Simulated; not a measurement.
# Two runs on Mo

System: Mo (slab, 8 atoms in the cell).
Method of the first run: DFT PBEsol, scalar-relativistic, plane waves, PAW, no spin polarisation.

The structure derives from an entry of the Crystallography Open Database. Text and figures count atoms from 1; the logs count them from 0 in places.

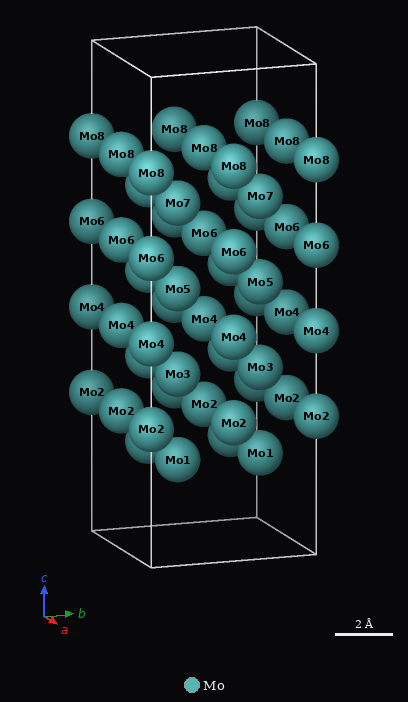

Fig. 1: The structure (spheres-only view of the 2 × 2 repeat of the cell, with the vacuum cut short, seen slightly off an axis; atoms are numbered from 1 in the order of the input).

### Input file, the first run
```yaml
crystal:
  lattice:
    - [3.1293068541, 0.0, 0.0]
    - [0.0, 3.1293068541, 0.0]
    - [0.0, 0.0, 25.9525739894]
  atoms:
    - { symbol: Mo, position: [0.5, 0.5, 0.2889886762] }
    - { symbol: Mo, position: [0.0, 0.0, 0.3492776258] }
    - { symbol: Mo, position: [0.5, 0.5, 0.4095665755] }
    - { symbol: Mo, position: [0.0, 0.0, 0.4698555252] }
    - { symbol: Mo, position: [0.5, 0.5, 0.5301444748] }
    - { symbol: Mo, position: [0.0, 0.0, 0.5904334245] }
    - { symbol: Mo, position: [0.5, 0.5, 0.6507223742] }
    - { symbol: Mo, position: [0.0, 0.0, 0.7110113238] }
basis:
  ecutwfc: 420
kpoints:
  mp_grid: { grid: [11, 11, 1] }
hamiltonian:
  xc: pbesol
scf:
  occupations: { method: gaussian, width: 0.1 }
output:
  forces: true
  stress: true
  eigenvalues: true
  write_density: true
  write_potential: true
  elf: true
  volumetric_format: npy
efield:
  axis: 3
  dipole_correction: true
  ramp_width: 0.04
```

Command:
```bash
dft run input.yaml --threads 1 --pin off --max-ram 2560MiB --backend cpu --events-out ev --progress --plain --runs-dir out
```

Hardware: 1 thread of Intel Xeon @ 2.50GHz (Skylake/Cascade Lake), 32 GiB of memory available, shared host.

### Output, shortened to warnings, some set-up lines, iterations and results (the first run)
```
WARN: The output density's exchange-correlation potential varies sharply where the density is thin. Do not read a vacuum level from v_tot or v_xc, or from such a field of the output density. On a cell that repeats whose density bears no net charge and no dipole along the vacuum's axis use v_es (v_loc + v_h of the components); under efield.dipole_correction with no amplitude use v_es + v_field, …
Basis set: ecut = 420 eV, 5007 PW (Γ), exchange–correlation on 48×48×360 points (8 copies of the dense FFT grid, shifted against one another)
Symmetry: 8 space group operations
k-points: 21 of 121
Initial density: superposition of atomic densities (neutral atoms: chi_scale 0, normalization atom), corrected by the library's trained network
[...]
SCF iter   1: F=—  HF=-39175.116820 eV  |F-HF|=—  |Δ(HF+E_count)|=         —  Δρ=9.65e-3  dr2=1.97e0  ethr=1.77e-3  p=0.000 e·Å  D=2.37e-13 V/Å  ΔV_dip=-0.00 eV  …
SCF iter   2: F=—  HF=-39175.061412 eV  |F-HF|=—  |Δ(HF+E_count)|=   5.54e-2  Δρ=3.28e-3  dr2=1.10e-1  ethr=1.75e-3  p=-0.000 e·Å  D=-1.06e-5 V/Å  ΔV_dip=0.00 eV  …
SCF iter   3: F=—  HF=-39175.057074 eV  |F-HF|=—  |Δ(HF+E_count)|=   4.34e-3  Δρ=9.06e-4  dr2=7.83e-3  ethr=9.80e-5  p=0.000 e·Å  D=4.30e-6 V/Å  ΔV_dip=-0.00 eV  …
SCF iter   4: F=—  HF=-39175.056846 eV  |F-HF|=—  |Δ(HF+E_count)|=   2.28e-4  Δρ=4.63e-4  dr2=1.37e-3  ethr=6.99e-6  p=0.000 e·Å  D=5.44e-7 V/Å  ΔV_dip=-0.00 eV  …
SCF iter   5: F=—  HF=-39175.056753 eV  |F-HF|=—  |Δ(HF+E_count)|=   9.26e-5  Δρ=9.97e-5  dr2=3.16e-5  ethr=1.23e-6  p=0.000 e·Å  D=3.57e-7 V/Å  ΔV_dip=-0.00 eV  …
SCF iter   6: F=—  HF=-39175.056909 eV  |F-HF|=—  |Δ(HF+E_count)|=   1.55e-4  Δρ=5.69e-5  dr2=1.51e-5  ethr=2.82e-8  p=0.000 e·Å  D=3.90e-7 V/Å  ΔV_dip=-0.00 eV  …
SCF iter   7: F=—  HF=-39175.056909 eV  |F-HF|=—  |Δ(HF+E_count)|=   6.15e-7  Δρ=1.86e-5  dr2=2.33e-6  ethr=1.35e-8  p=0.000 e·Å  D=7.78e-8 V/Å  ΔV_dip=-0.00 eV  …
SCF iter   8: F=-39175.056909 eV  HF=-39175.056909 eV  |F-HF|=2.25e-8  |Δ(HF+E_count)|=   7.58e-8  Δρ=3.91e-6  dr2=5.44e-8  ethr=8.93e-11  p=0.000 e·Å  D=2.32e-8 V/Å  …
SCF 1 converged in 8 iterations: F = -39175.056909 eV  dr2 = 5.44e-8
WARN: The output density's exchange-correlation potential varies sharply where the density is thin. Do not read a vacuum level from v_tot or v_xc, or from such a field of the output density. On a cell that repeats whose density bears no net charge and no dipole along the vacuum's axis use v_es …
SCF converged after 8 iterations
Free energy (F): -39175.056909 eV
Harris-Foulkes:  -39175.056909 eV  (|F-HF|=2.25e-8)
Internal energy: -39175.015615 eV  (E = F + TS)
E sigma→0 (E₀):  -39175.036262 eV
Entropy (-TS):   -0.041294 eV (-5.162 meV/atom)
Fermi energy:    8.295878 eV
Dipole field:    D = -0.000008 V/Å  (p = -0.000011 e·Å, saw-weighted, corrected)
Work function:   Φ+ = 4.0196 eV   Φ− = 4.0194 eV
[...]
```

The input of the second run differs as follows (lines with − go, lines with + come):
```diff
+  max_iter: 60
-  write_density: true
-  write_potential: true
-  elf: true
-  volumetric_format: npy
+magnetization:
+  spin_polarized: true
+  initial_magnetization: 1
```

What does this change do to the results?

The energy is the same within 0.01 meV per atom. With spin allowed, the absolute moment of the cell comes to 0.00 μB. The SCF takes 16 iterations against 8. On the same kind of shared host the second run took about 2.2 times as long.

### Output, shortened to warnings, some set-up lines, iterations and results (the second run)
```
WARN: the starting moments were not kept: the SCF closed with an absolute magnetisation of 1.1e-4 μB, where they sum to 1 μB in size (8 sites). That is at most 0.1 of that sum. Measured as dr2_m measures the in/out step, that magnetisation stands 9.6e-10 eV from none, at or under the dr2_threshold of 1.0e-7 eV: it is no larger than a step whose dr2_m would equal this threshold. The system may …
Basis set: ecut = 420 eV, 5007 PW (Γ), exchange–correlation on 48×48×360 points (8 copies of the dense FFT grid, shifted against one another)
Symmetry: 8 space group operations
k-points: 21 of 121
Initial density: superposition of atomic densities (neutral atoms: chi_scale 0, normalization atom)
[...]
SCF iter   1: F=—  HF=-39184.458349 eV  |F-HF|=—  |Δ(HF+E_count)|=         —  Δρ=3.84e-2 (↑3.82e-2 ↓3.84e-2)  dr2=4.45e1  dr2_m=1.44e-2  M=1.000 μB ∫|m|=1.000 μB  β_m=1.00  …
SCF iter   2: F=—  HF=-39177.631158 eV  |F-HF|=—  |Δ(HF+E_count)|=         —  Δρ=2.31e-2 (↑2.31e-2 ↓2.17e-2)  dr2=1.41e1  dr2_m=8.67e-3  M=0.451 μB ∫|m|=0.546 μB  β_m=0.30  …
SCF iter   3: F=—  HF=-39175.842998 eV  |F-HF|=—  |Δ(HF+E_count)|=    1.79e0  Δρ=1.49e-2 (↑1.49e-2 ↓1.40e-2)  dr2=5.55e0  dr2_m=5.30e-3  M=0.401 μB ∫|m|=0.501 μB  β_m=0.52  …
SCF iter   4: F=—  HF=-39175.040346 eV  |F-HF|=—  |Δ(HF+E_count)|=   8.03e-1  Δρ=3.23e-3 (↑3.23e-3 ↓3.19e-3)  dr2=4.84e-2  dr2_m=1.93e-3  M=0.251 μB ∫|m|=0.360 μB  β_m=0.62  …
SCF iter   5: F=—  HF=-39175.053568 eV  |F-HF|=—  |Δ(HF+E_count)|=   1.32e-2  Δρ=1.01e-3 (↑1.01e-3 ↓9.58e-4)  dr2=4.03e-3  dr2_m=8.65e-4  M=0.187 μB ∫|m|=0.280 μB  β_m=0.72  …
[... 7 lines ...]
SCF iter  13: F=—  HF=-39175.056909 eV  |F-HF|=—  |Δ(HF+E_count)|=   3.01e-7  Δρ=2.19e-6 (↑2.19e-6 ↓2.12e-6)  dr2=1.59e-8  dr2_m=8.82e-9  M=0.001 μB ∫|m|=0.002 μB  β_m=0.88  …
SCF iter  14: F=—  HF=-39175.056909 eV  |F-HF|=—  |Δ(HF+E_count)|=   5.79e-8  Δρ=1.08e-6 (↑1.08e-6 ↓1.06e-6)  dr2=2.17e-9  dr2_m=2.29e-9  M=0.001 μB ∫|m|=0.001 μB  β_m=0.94  …
SCF iter  15: F=—  HF=-39175.056909 eV  |F-HF|=—  |Δ(HF+E_count)|=   1.74e-8  Δρ=3.66e-7 (↑3.66e-7 ↓3.44e-7)  dr2=1.29e-9  dr2_m=1.77e-10  M=0.000 μB ∫|m|=0.000 μB  β_m=0.86  …
SCF iter  16: F=-39175.056909 eV  HF=-39175.056909 eV  |F-HF|=8.00e-11  |Δ(HF+E_count)|=  7.79e-10  Δρ=1.88e-7 (↑1.88e-7 ↓1.63e-7)  dr2=3.36e-10  dr2_m=2.62e-11  M=0.000 μB …
SCF 1 converged in 16 iterations: F = -39175.056909 eV  dr2 = 3.36e-10
WARN: the starting moments were not kept: the SCF closed with an absolute magnetisation of 1.1e-4 μB, where they sum to 1 μB in size (8 sites). That is at most 0.1 of that sum. Measured as dr2_m measures the in/out step, that magnetisation stands 9.6e-10 eV from none, at or under the dr2_threshold …
SCF converged after 16 iterations
Magnetization: 0.0001 μB (56.0000 up, 56.0000 down)
Absolute magnetization: 0.0001 μB (∫|ρ↑−ρ↓|, with the PAW one-centre terms)
Spin contamination: 0.0000 ħ² per cell (⟨S²⟩ above its minimum at these occupations)
Per-site moments (μB) at R_I (Å): [(4.069523438479093e-5, 1.1178994327218084), (-7.36095282837415e-6, 1.1178994327218084), (1.6623812661547902e-6, 1.117899433339887), (-1.8457019777320972e-6, 1.1178994327218088), (-2.767269929634567e-7, 1.1178994327218088), (-6.63778000085402e-7, …
Free energy (F): -39175.056909 eV
Harris-Foulkes:  -39175.056909 eV  (|F-HF|=8.00e-11)
Internal energy: -39175.015616 eV  (E = F + TS)
E sigma→0 (E₀):  -39175.036263 eV
Entropy (-TS):   -0.041293 eV (-5.162 meV/atom)
Fermi energy:    8.295755 eV
Dipole field:    D = 0.000000 V/Å  (p = 0.000000 e·Å, saw-weighted, corrected)
[...]
```

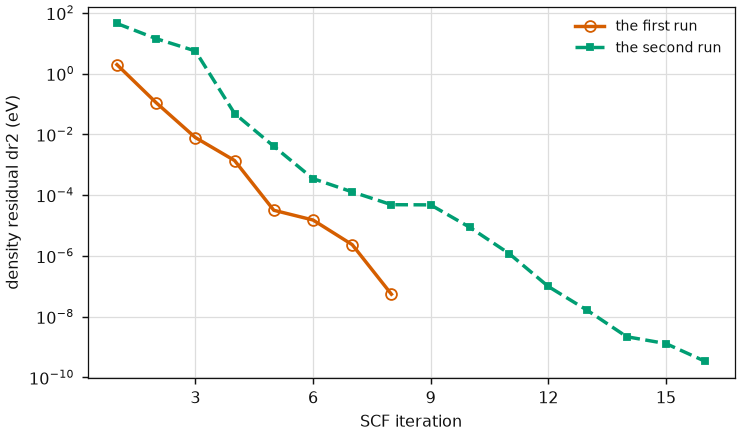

Fig. 2: Convergence of the two runs: density residual dr2 against the SCF iteration. The first run takes 8 iterations in all, and the second run takes 16.

### The two runs side by side

```csv
quantity,the first run,the second run
outcome,converged,converged
free energy per atom (eV),−4896.8821,−4896.8821
"energy per atom, smearing taken to zero (eV)",−4896.8795,−4896.8795
gap on the mesh (eV),0.00,0.00
work function (eV),4.02,–
largest force (eV/Å),1.688,1.688
SCF iterations,8,16
irreducible k-points,21,21
plane waves at Γ,5007,5007
net moment of the cell (μB),–,0.00
absolute moment of the cell (μB),–,0.00
wall time (shared host),51 s,1.9 min
```

For the first run: Warnings: the exchange-correlation potential is rough where the density is thin. For the second run: A setting was made wrong on purpose: a spin that needn't suit the system (`magnetization`). It hardly changed the energy here: the run converged to that of the sound run within 1 meV per atom. Warnings: starting moments were lost or changed.
